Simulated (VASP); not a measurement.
```xyz
4
Lattice="3.8830 -3.8830 0.0000 3.8830 3.8830 0.0000 0.0000 0.0000 3.8830" Properties=species:S:1:pos:R:3 pbc="T T T"
Bi    1.9256   -1.9256    1.9204
Bi    5.8087   -1.9256    1.9204
Ho    3.8800   -0.0076    0.0672
Ho    3.8800    3.8754    0.0672
```

Space group P1; a structure from a database of computed crystals, not necessarily the ambient phase; changed on purpose from its base cell (atoms moved at random by about 0.05 A); computed pressure about 2 GPa in this cell; spin-polarised.

Level of theory: Kohn-Sham DFT of a periodic cell, PBE, VASP PAW PBE potentials, recommended (VASP).

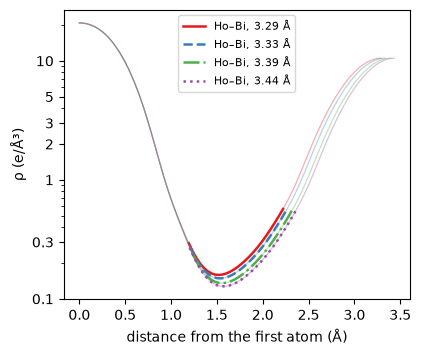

HoBi. Valence pseudo-density along straight lines between neighbouring atoms. Thin, pale parts lie inside the atomic spheres.

In a PAW calculation such maps are meaningful between the atoms, not at the nuclei.

What can be read from the curves?

Answer. Ho–Bi (3.29 Å): ρ at the midpoint is about 0.17 e/Å³.
Ho–Bi (3.33 Å): ρ at the midpoint is about 0.16 e/Å³.
Ho–Bi (3.39 Å): the density is about 0.15 e/Å³ at the midpoint.
Ho–Bi (3.44 Å): ρ at the midpoint is about 0.14 e/Å³.

Time and hardware: the PBE single point behind this (2 atoms in its input) took 14 min (wall time) on one MPI rank of Intel Xeon Platinum 8559C (Emerald Rapids). Command: `mpirun -np 1 vasp_std > vasp.out`. The host was shared with other jobs.
